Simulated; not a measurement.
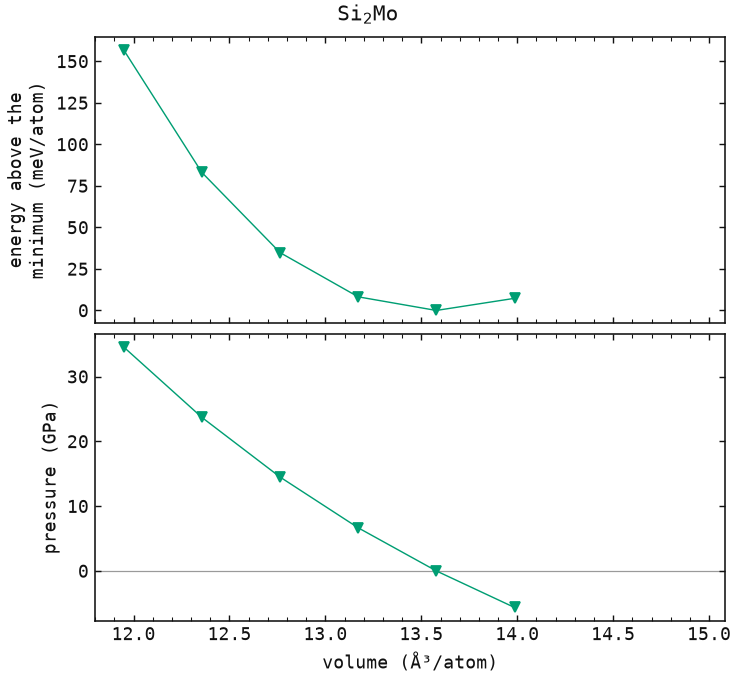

The picture above shows the energy above the minimum and pressure against volume for Si₂Mo, space group I4/mmm (No. 139).

Cell as given: a = 4.546 Å, b = 4.546 Å, c = 4.546 Å, α = 138.56°, β = 138.56°, γ = 60.04°; 3 atoms.

Method: third-order Birch-Murnaghan fit to density functional energies at scaled volumes of the given relaxed cell, shape and atoms relaxed at each volume (as far as symmetry leaves them free); energies count from the fitted minimum; plane waves with PAW datasets, Γ-centred k mesh. Level: PBE, no spin polarisation.

- wave cutoff: 420 eV
- k mesh: 18×18×18
- occupations: Gaussian
- smearing width: 0.1 eV

The points at volume 14.393 Å³/atom and 14.936 Å³/atom are left out of the plot. What values does the calculation give there?

| volume (Å³/atom) | energy above the minimum (meV/atom) | pressure (GPa) |
| --- | --- | --- |
| 14.393 | 27.9 | −10.42 |
| 14.936 | 72.5 | −15.66 |

Timing: 8 of the runs behind this (inputs of 3 atoms) needed 53 s to 1.7 min of wall time each (median 92 s), on one thread of AMD EPYC (Zen 3) or Intel Xeon Platinum 8488C (Sapphire Rapids). The hosts were shared, and the program was a development build.
